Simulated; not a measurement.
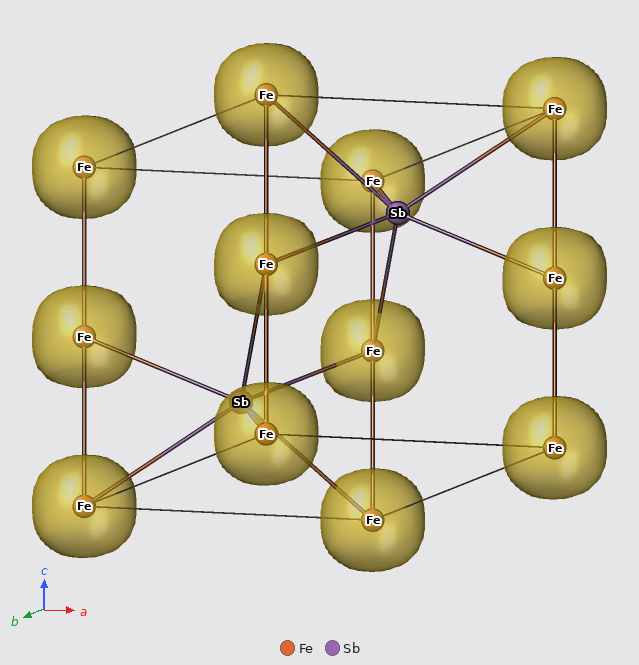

Figure. FeSb. Isosurfaces of the magnetisation density (up minus down) at +0.3 (yellow) and −0.3 e/Å³ (cyan), seen at an oblique angle. Sticks mark near contacts.

Space group P6₃/mmc; the program warned that a lower state may break the symmetry; spin-polarised.

Method: DFT r2SCAN, scalar-relativistic, plane waves, PAW.

Core electrons are frozen (PAW), and the valence fields are smoothed inside the atomic spheres.

Which atoms carry the moments, and with what signs?

The largest spin moments sit on Fe: +2.6 μB (×2) in one cell of 4 atoms, with smaller moments on other sites: Sb (up to −0.10 μB): parallel moments (a ferromagnetic arrangement) in this solution. The cell of the calculation (4 atoms) carries 4.8 μB of net spin moment. Only one sign reaches the isovalue.

Timing: a run of the r2SCAN single point behind this (4 atoms in its input) took 14 min on one thread of Intel Xeon at 2.5 GHz (Skylake/Cascade Lake), with a peak memory of 1.7 GiB. The host was shared, so the time is rough. The program was a development build.
